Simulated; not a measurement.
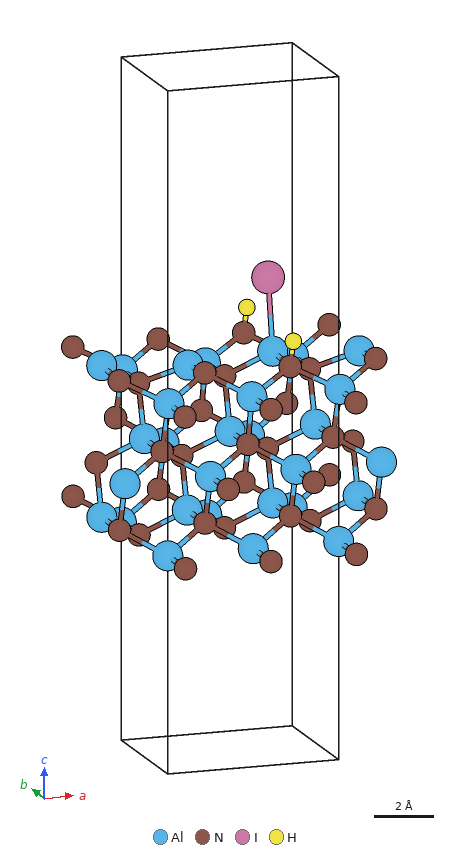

We look at a ball-and-stick model of the crystal from the side at a slight tilt. One simulation cell is framed, with atoms on its boundary repeated. The bonded neighbours beyond the faces are included.

Al12HIN12, a = 6.22 Å, b = 4.98 Å, c = 24.28 Å, α = 90.00°, β = 90.00°, γ = 90.00°.

Method used: DFT PBE+D3(BJ), scalar-relativistic, plane waves, PAW. It ran with plane waves up to 420 eV, k-grid 3×3×1, Gaussian smearing of 0.05 eV, no spin polarisation.

Is it conducting or gapped at this level?

Answer. A semiconductor at this level, with a gap of 1.57 eV on the k-mesh (the true edges may lie between mesh points, so the gap can be somewhat smaller).

The cell started as a structure based on an entry of the Crystallography Open Database, from which, or from its relaxed cell, a slab was cut and an adsorbate added. The atoms were relaxed in a fixed cell with DFT PBE+D3(BJ), scalar-relativistic, plane waves, PAW, but for twelve held in place.

Some atoms or directions were held in place while the rest relaxed, and force components of up to 1.9 eV/Å remain.

The PBE+D3(BJ) relaxation behind this (26 atoms in its input) took 12 min of wall time on 2 threads of Arm Neoverse V1, with a peak memory of 1.2 GiB. The command was `dft run input.yaml --threads 2 --pin off --max-ram 6144MiB --backend cpu --events-out ev --progress --plain --runs-dir out`. The host was shared, so the time is rough. The program was a development build.
